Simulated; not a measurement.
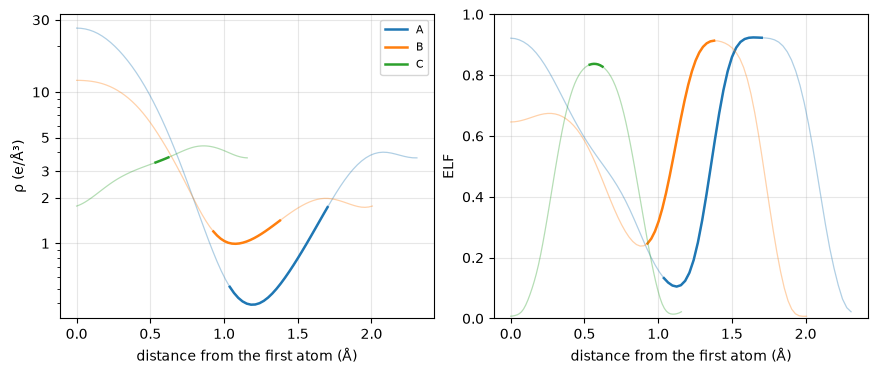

The picture shows: CdPtC6N6. Valence pseudo-density and electron localisation function along straight lines between neighbouring atoms. Thin, pale parts lie inside the atomic spheres.

Space group Fm-3m.

These are results of DFT, PBE, plane-wave PAW, default files, scalar-relativistic, not measurements.

Core electrons are frozen (PAW), and the valence fields are smoothed inside the atomic spheres.

### Which curve belongs to which contact (Cd–N, C–N and Pt–C)? The first atom named is at distance zero.

Curve A: Cd–N (2.31 Å): ρ at the midpoint is about 0.4 e/Å³; the ELF peaks at about 0.90 in the valence shell of N, 0.7 Å from its nucleus, and drops to about 0.10 between the two atoms: no shared electron pair shows on this line. Curve B: Pt–C (2.01 Å): the density is about 1 e/Å³ at the midpoint; the ELF peaks at about 0.90 in the valence shell of C, 0.6 Å from its nucleus, and is about 0.30 at the midpoint. Curve C: C–N (1.16 Å): ρ at the midpoint is about 3.6 e/Å³; the ELF peaks at about 0.85 between the atoms (inside overlapping PAW spheres, so only a guide): a short, multiple covalent bond.

Run time: the run behind this (14 atoms in its input) needed 58 s of wall time on one thread of Arm Neoverse V1, with a peak memory of 0.69 GiB. Command: `dft run input.yaml --threads 1 --pin off --max-ram 3072MiB --backend cpu --events-out ev --progress --plain --runs-dir out`. The host was shared, and the program was a development build.
